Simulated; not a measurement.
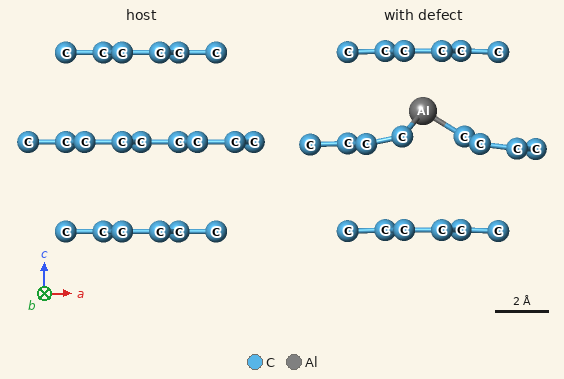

Left: perfect C. Right: the same region with one point defect, after relaxing the atoms in a supercell of 36 sites. A ball-and-stick model of the atoms within 4.6 Å of one point, in a slice 3.4 Å thick across the line of sight, seen along the b axis.

The calculation used DFT, PBE, plane-wave PAW, default files, scalar-relativistic. (plane-wave cutoff 420 eV; k-point mesh 3 × 3 × 3; occupations fermi dirac; smearing width 0.01 eV; no spin polarisation) A uniform background neutralises the charged cell. The axes drawn are those of the host's conventional cell.

Question: What kind of defect was made?

Answer: A carbon atom is replaced by aluminium.

The charge state of the cell is −1.

Question: What does the relaxation do around it?

Answer: In the host the C atom has 3 C at 1.43 Å; the Al atom ends with 3 C at 1.85 Å. Of the host's atoms, a carbon atom moves furthest from its site, by 0.28 Å. The Al atom itself moves about 1.16 Å from where it was put, the exact value depending on how a shift of the host is counted.

Limits of the set-up: the periodic images lie only 6.8 Å apart, so the values are limited by the cell's size; the cell is charged, on a uniform background, and energies carry no finite-size correction.

Run time: the run behind this (36 atoms in its input) took 4.2 min (wall time) on one thread of Arm Neoverse V2. Command: `dft run input.yaml --threads 1 --pin off --max-ram 2560MiB --backend cpu --events-out ev --progress --plain --runs-dir out`. The machine was shared with other jobs. The program was a development build.
